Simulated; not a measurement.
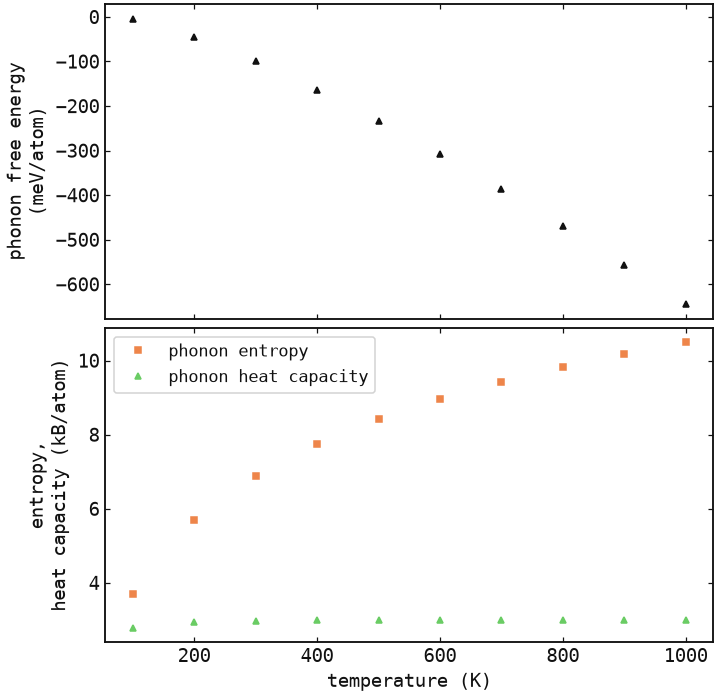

The picture above shows the phonon free energy, phonon entropy and phonon heat capacity against temperature for PbI₂, space group P6_3mc (No. 186).

Starting cell:
```cif
data_structure
_symmetry_space_group_name_H-M 'P 1'
_symmetry_Int_Tables_number 1
_cell_length_a 4.5392
_cell_length_b 4.5392
_cell_length_c 14.1951
_cell_angle_alpha 90.000
_cell_angle_beta 90.000
_cell_angle_gamma 120.000
_cell_volume 253.30
loop_
_atom_site_label
_atom_site_type_symbol
_atom_site_fract_x
_atom_site_fract_y
_atom_site_fract_z
_atom_site_occupancy
Pb1 Pb 0.33333 0.66667 0.00001 1
Pb2 Pb 0.66667 0.33333 0.50001 1
I1 I 0.33333 0.66667 0.36873 1
I2 I 0.66667 0.33333 0.86873 1
I3 I 0.00000 0.00000 0.63126 1
I4 I 0.00000 0.00000 0.13126 1
```

Calculation: plane-wave density functional theory, PAW datasets, Gaussian smearing 0.05 eV: harmonic lattice thermodynamics at fixed volume from displacements in the supercell given; kB is Boltzmann's constant. Level: PBEsol, no spin polarisation.

- PAW set: soft_2
- wave cutoff: 420 eV
- symmetry use: detected
- k mesh of unit cell: 6×6×2
- supercell: (2, 2, 1)

Read off the course of the phonon free energy.

Answer. It falls from −4 meV/atom at temperature 100 K to −645 meV/atom at 1000 K.

Read off the course of the phonon entropy.

Answer. It rises from 3.698 kB/atom at temperature 100 K to 10.491 kB/atom at 1000 K.

The computed values:

| temperature (K) | phonon free energy (meV/atom) | phonon entropy (kB/atom) | phonon heat capacity (kB/atom) |
| --- | --- | --- | --- |
| 100 | −4 | 3.698 | 2.777 |
| 200 | −45 | 5.692 | 2.941 |
| 300 | −100 | 6.892 | 2.973 |
| 400 | −163 | 7.749 | 2.985 |
| 500 | −233 | 8.415 | 2.990 |
| 600 | −308 | 8.961 | 2.993 |
| 700 | −387 | 9.422 | 2.995 |
| 800 | −470 | 9.822 | 2.996 |
| 900 | −556 | 10.175 | 2.997 |
| 1000 | −645 | 10.491 | 2.997 |

The PBEsol phonon run behind this took 2.6 min on 4 threads of Intel Xeon 6975P-C (Granite Rapids), with a peak memory of 4.7 GiB. The command was `dft run input.yaml --threads 4 --pin off --max-ram 7168MiB --backend cpu --events-out ev --progress --plain --runs-dir out`. The host was shared, so the time is rough. The program was a development build.
